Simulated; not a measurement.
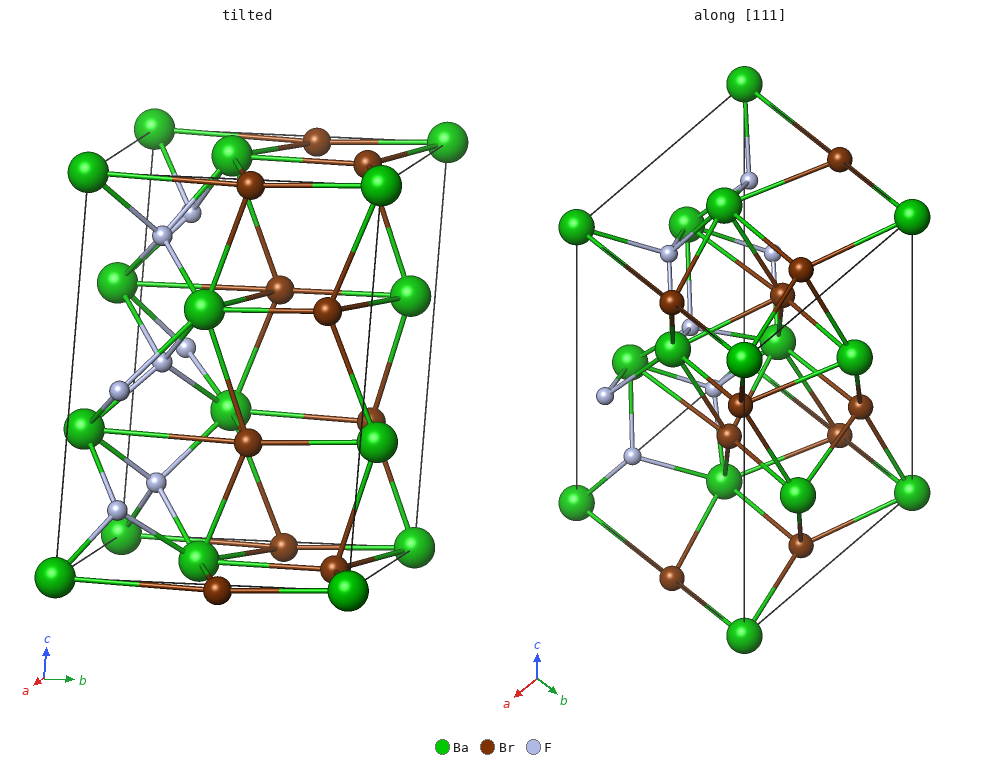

Ball-and-stick drawing of the structure, looking slightly off an axis and along [111]. Atoms at the boundary of the unit cell (the box) are drawn once for each face, edge or corner they touch. Cell: a = 6.325 Å, b = 7.382 Å, c = 10.001 Å, α = 90.00°, β = 108.43°, γ = 90.00°.

Explain the picture.

Chemical formula BaBrF. No symmetry beyond translations is left (P1). It is a distorted form of a primitive tetragonal structure, space group P4/nmm (No. 129) within 0.60 Å: PbFCl type. Counting shared atoms by their share gives 6 Ba, 6 Br, 6 F, or 18 atoms.

The model was built from a structure as deposited in the Crystallography Open Database. The cell is a frame of a molecular-dynamics run on it. It was the input of a calculation with the program.

At this level of theory the cell isn't at rest (force components up to 0.9 eV/Å), so its distances can differ from those at equilibrium, the more so the softer the solid.
